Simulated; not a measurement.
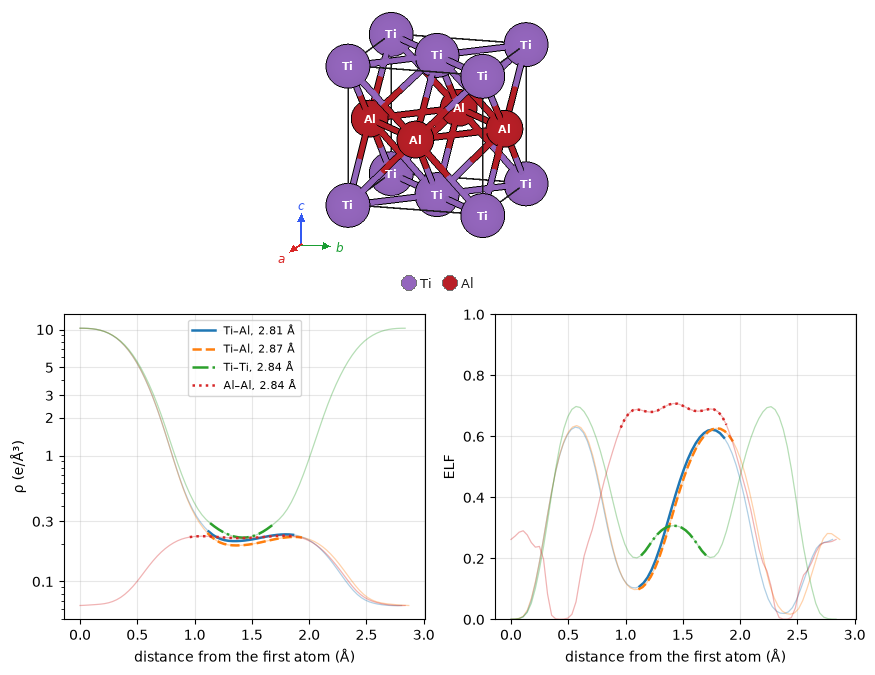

The picture shows: TiAl. Valence electron density and electron localisation function along straight lines between neighbouring atoms. Thin, pale parts lie inside the atomic spheres. The structure is drawn too.

Space group P1; changed on purpose from its base cell (atoms moved at random by about 0.05 A).

The calculation used an electronic-structure code, Kohn-Sham DFT of a periodic cell, PBE, built-in PAW.

In a PAW calculation such maps are meaningful between the atoms, not at the nuclei.

```cif
data_structure
_symmetry_space_group_name_H-M 'P 1'
_symmetry_Int_Tables_number 1
_cell_length_a 4.0125
_cell_length_b 4.0125
_cell_length_c 4.0591
_cell_angle_alpha 90.000
_cell_angle_beta 90.000
_cell_angle_gamma 90.000
_cell_volume 65.35
loop_
_atom_site_label
_atom_site_type_symbol
_atom_site_fract_x
_atom_site_fract_y
_atom_site_fract_z
_atom_site_occupancy
Ti1 Ti 0.00235 0.00000 0.99459 1
Ti2 Ti 0.50235 0.50000 0.99459 1
Al1 Al 0.50807 0.00216 0.50543 1
Al2 Al 0.00807 0.50216 0.50543 1
```

Q: Compare the contacts.

A: Ti–Al (2.81 Å): ρ is about 0.21 e/Å³ halfway; the ELF is about 0.35 at the midpoint.
Ti–Al (2.87 Å): ρ at the midpoint is about 0.19 e/Å³; the ELF is about 0.40 at the midpoint.
Ti–Ti (2.84 Å): the density is about 0.22 e/Å³ at the midpoint; the ELF is about 0.30 at the midpoint.
Al–Al (2.84 Å): ρ is about 0.22 e/Å³ halfway; the ELF peaks at about 0.70 between the atoms.

Run time: the PBE single point behind this (2 atoms in its input) took 6.3 s on 2 threads of Arm Neoverse V1, with a peak memory of 0.42 GiB. The command was `dft run input.yaml --threads 2 --pin off --max-ram 5120MiB --backend cpu --events-out ev --progress --plain --runs-dir out`. The host was shared with other jobs. The program was a development build.
